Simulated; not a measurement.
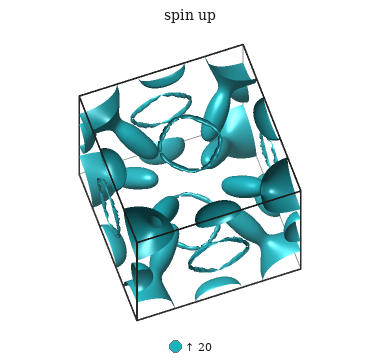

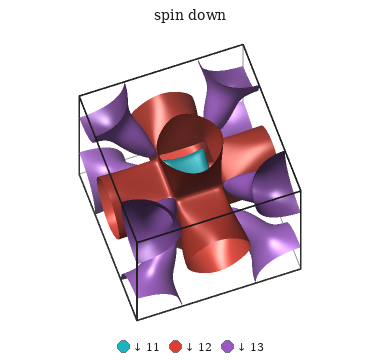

Spin-resolved Fermi surfaces of GdTl (space group Pm-3m, No. 221); the net moment is 7.2 μB per cell, and spin up is the majority channel.

Computed with DFT PBEsol, scalar-relativistic, plane waves, PAW; levels and slopes on a dense k mesh at the converged density. Collinear spin polarisation. The levels come from a k mesh of 30×30×30 points. Unrelaxed database geometry. The cell comes from a database of computed structures, not from a measurement.

Question: What is the spin polarisation of the states at the Fermi level?

Answer: Spin up has one and spin down three bands crossing, with 0.39 and 1.1 states/eV per cell, so (N↑ − N↓)/(N↑ + N↓) = −0.47.

The f electrons are treated as band states by a semilocal functional, which places them too near the Fermi level in most such compounds. The run ends with a net moment of 7.2 μB a cell, the order reached from its starting moments, not necessarily the lowest. Spin-orbit coupling is left out; with Gd and Tl it can split, shift or remove sheets. Necks and pockets thinner than about two mesh steps aren't resolved, so separate pockets may in truth be joined.

Timing: a run of the calculation behind this (2 atoms in its input) took 45 s (wall time) on one thread of Intel Xeon 6975P-C (Granite Rapids), with a peak memory of 1.2 GiB. Launch command: `dft run input.yaml --threads 1 --pin off --max-ram 3072MiB --backend cpu --events-out ev --progress --plain --runs-dir out`. The host was shared, so the time is rough. The program was a development build.
